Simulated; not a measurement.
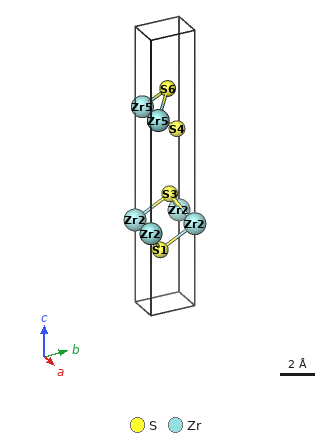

Figure 1. The structure (ball-and-stick view of the cell of the calculation, with the vacuum cut short, seen slightly off an axis; atoms are numbered from 1 in the order of the input). Near neighbours in the crystal (not all of them lie inside the picture): S has 3 Zr at 2.56 Å; Zr has 6 S at 2.56 Å.

**ZrS$_{2}$: a failed or faulty run and its cure**

System: ZrS$_{2}$ (slab, 6 atoms in the cell).
Method of the first run: DFT, PBE, dispersion d3bj, plane waves, PAW, PAW set soft_1.

The structure derives from an entry of the Crystallography Open Database. Text and figures count atoms from 1; the logs count them from 0 in places.

**Input, the first run**
```yaml
crystal:
  lattice:
    - [3.6488396579, 0.0, 0.0]
    - [-1.824419829, 3.1599878381, 0.0]
    - [0.0, 0.0, 23.334304266]
  atoms:
    - { symbol: S, position: [0.6666666667, 0.3333333333, 0.1928491181] }
    - { symbol: Zr, position: [0.0, 0.0, 0.2553569199] }
    - { symbol: S, position: [0.3333333333, 0.6666666667, 0.3178647218] }
    - { symbol: S, position: [0.3333333333, 0.8333333333, 0.4824293026] }
    - { symbol: Zr, position: [1.0, 1.1666666667, 0.5449371044] }
    - { symbol: S, position: [0.6666666667, 0.5, 0.6074449062] }
basis:
  ecutwfc: 420
kpoints:
  mp_grid: { grid: [9, 9, 1] }
hamiltonian:
  xc: pbe
  pseudopotentials: { kind: paw, paw: { folder: soft_1 } }
  dispersion: d3bj
scf:
  occupations: { method: gaussian, width: 0.05 }
  max_iter: 100
output:
  forces: true
  eigenvalues: true
efield:
  axis: 3
  dipole_correction: true
  ramp_width: 0.04
magnetization:
  spin_polarized: many
```

Command:
```bash
dft run input.yaml --threads 1 --pin off --max-ram 3072MiB --backend cpu --events-out ev --progress --plain --runs-dir out
```

Hardware: 1 thread of Intel Xeon (Sapphire Rapids), 64 GiB of memory available, shared host.

**Output (the first run)**
```
Error: YAML parse error: error: line 32 column 19: invalid boolean (strict mode expects true/false)
  --> <input>:32:19
   |
30 |   ramp_width: 0.04
31 | magnetization:
32 |   spin_polarized: many
   |                   ^ invalid boolean (strict mode expects true/false)
```

What should be changed in this input?

A setting was made wrong on purpose: a value of the wrong type (`magnetization.spin_polarized`). The program refused the input: “YAML parse error: error: line 32 column 19: invalid boolean (strict mode expects true/false) --> <input>:32:19 | 30 | ramp_width: 0.04 31 | magnetization: 32 | spin_polarized: many | ^ invalid boolean (strict mode expects true/false)”

A run of the same system that converges differs from this input as follows (lines with − go, lines with + come):
```diff
-  max_iter: 100
-magnetization:
-  spin_polarized: many
```

**Output, shortened to warnings, some set-up lines, iterations and results (the second run)**
```
Basis set: ecut = 420 eV, 5189 PW (Γ), exchange–correlation on 50×50×320 points (8 copies of the dense FFT grid, shifted against one another)
Symmetry: 1 space group operations
k-points: 41 of 81 (time reversal used)
Initial density: superposition of atomic densities (neutral atoms: chi_scale 0, normalization atom)
[...]
SCF iter   1: F=—  HF=-11988.622165 eV  |F-HF|=—  |Δ(HF+E_count)|=         —  Δρ=3.63e-2  dr2=5.68e0  ethr=3.10e-3  p=-0.000 e·Å  D=-6.27e-9 V/Å  ΔV_dip=0.00 eV  …
SCF iter   2: F=—  HF=-11987.073507 eV  |F-HF|=—  |Δ(HF+E_count)|=    1.55e0  Δρ=1.40e-2  dr2=7.61e-1  ethr=3.10e-3  p=0.000 e·Å  D=2.34e-5 V/Å  ΔV_dip=-0.00 eV  …
SCF iter   3: F=—  HF=-11986.966392 eV  |F-HF|=—  |Δ(HF+E_count)|=   1.07e-1  Δρ=6.89e-3  dr2=1.19e-1  ethr=1.59e-3  p=-0.000 e·Å  D=-1.57e-5 V/Å  ΔV_dip=0.00 eV  …
SCF iter   4: F=—  HF=-11986.964253 eV  |F-HF|=—  |Δ(HF+E_count)|=   2.14e-3  Δρ=2.03e-3  dr2=1.29e-2  ethr=2.48e-4  p=0.000 e·Å  D=2.40e-5 V/Å  ΔV_dip=-0.00 eV  …
SCF iter   5: F=—  HF=-11986.966374 eV  |F-HF|=—  |Δ(HF+E_count)|=   2.12e-3  Δρ=3.88e-4  dr2=1.04e-3  ethr=2.69e-5  p=-0.000 e·Å  D=-6.47e-5 V/Å  ΔV_dip=0.00 eV  …
SCF iter   6: F=—  HF=-11986.966655 eV  |F-HF|=—  |Δ(HF+E_count)|=   2.81e-4  Δρ=2.96e-4  dr2=1.71e-3  ethr=2.16e-6  p=0.000 e·Å  D=1.32e-4 V/Å  ΔV_dip=-0.00 eV  …
SCF iter   7: F=—  HF=-11986.966497 eV  |F-HF|=—  |Δ(HF+E_count)|=   1.58e-4  Δρ=7.63e-5  dr2=4.53e-5  ethr=2.16e-6  p=-0.000 e·Å  D=-6.74e-6 V/Å  ΔV_dip=0.00 eV  …
SCF iter   8: F=—  HF=-11986.966596 eV  |F-HF|=—  |Δ(HF+E_count)|=   9.93e-5  Δρ=1.41e-5  dr2=1.22e-6  ethr=9.45e-8  p=0.000 e·Å  D=4.29e-6 V/Å  ΔV_dip=-0.00 eV  …
SCF iter   9: F=—  HF=-11986.966596 eV  |F-HF|=—  |Δ(HF+E_count)|=   1.48e-7  Δρ=4.32e-6  dr2=1.36e-7  ethr=2.55e-9  p=-0.000 e·Å  D=-1.13e-5 V/Å  ΔV_dip=0.00 eV  …
SCF iter  10: F=-11986.966596 eV  HF=-11986.966596 eV  |F-HF|=6.26e-8  |Δ(HF+E_count)|=   1.14e-8  Δρ=2.17e-6  dr2=5.15e-8  ethr=2.08e-10  p=0.000 e·Å  D=1.36e-5 V/Å  …
SCF 1 converged in 10 iterations: F = -11986.966596 eV  dr2 = 5.15e-8
SCF converged after 10 iterations
Free energy (F): -11986.966596 eV
Harris-Foulkes:  -11986.966596 eV  (|F-HF|=6.26e-8)
Internal energy: -11986.966596 eV  (E = F + TS)
E sigma→0 (E₀):  -11986.966596 eV
Fermi energy:    0.887241 eV
Dipole field:    D = -0.000137 V/Å  (p = -0.000203 e·Å, saw-weighted, corrected)
Work function:   Φ+ = 5.8679 eV   Φ− = 5.8647 eV
Levels:          The Fermi level and band energies are counted from a zero that moves with the ramp; work functions are not
--- Per-component energies (eV) ---
  E_band       = -646.306723
  E_kinetic    = 1053.666122
  E_local      = -18684.037764  (includes V_loc(G=0)·N_el)
  E_nonlocal   = 283.115274
  E_hartree    = 8812.328313
  E_xc         = -666.422781
  E_vxc        = -697.899955  (∫ρ·V_xc dr)
  E_paw        = -8360.726577  (= ΣΔE_a)
  E_vpaw       = -225.812106  (= ΣTr[D̂ρ^β])
  E_aug_tail   = -0.000048  (compensation charges beyond the density's cutoff)
  E_efield     = 0.000000  (sawtooth field / dipole correction)
  E_vefield    = 0.000000  (∫n·V_field dr)
  E_ewald      = 5576.749444
  E_disp       = -1.638579  (pairwise vdW)
  E_smearing   = -0.000000  (= −TS)
  E_closure    = 0.000000  (closes the sum)
  Σ components = -11986.966596   (vs F -11986.966596, Δ=0.00e0)
--- Forces (eV/Å), atoms counted from 1 ---
  atom   1  S      0.00070900    -0.00126342     0.00489645
  atom   2  Zr    -0.00028389     0.00049841     0.03885642
  atom   3  S      0.00117008    -0.00199781     0.04942688
  atom   4  S     -0.00114485     0.00201171    -0.04920895
  atom   5  Zr     0.00028963    -0.00049490    -0.03904149
  atom   6  S     -0.00073983     0.00124581    -0.00480770
  max |Σ_I F_I| component: 1.22e-4 eV/Å
```

**The two runs side by side**

| quantity | the first run | the second run |
| --- | --- | --- |
| outcome | refused | converged |
| free energy per atom (eV) | – | −1997.8278 |
| gap on the mesh (eV) | – | 1.07 |
| work function (eV) | – | 5.87 |
| largest force (eV/Å) | – | 0.049 |
| SCF iterations | – | 10 |
| irreducible k-points | – | 41 |
| plane waves at Γ | – | 5189 |
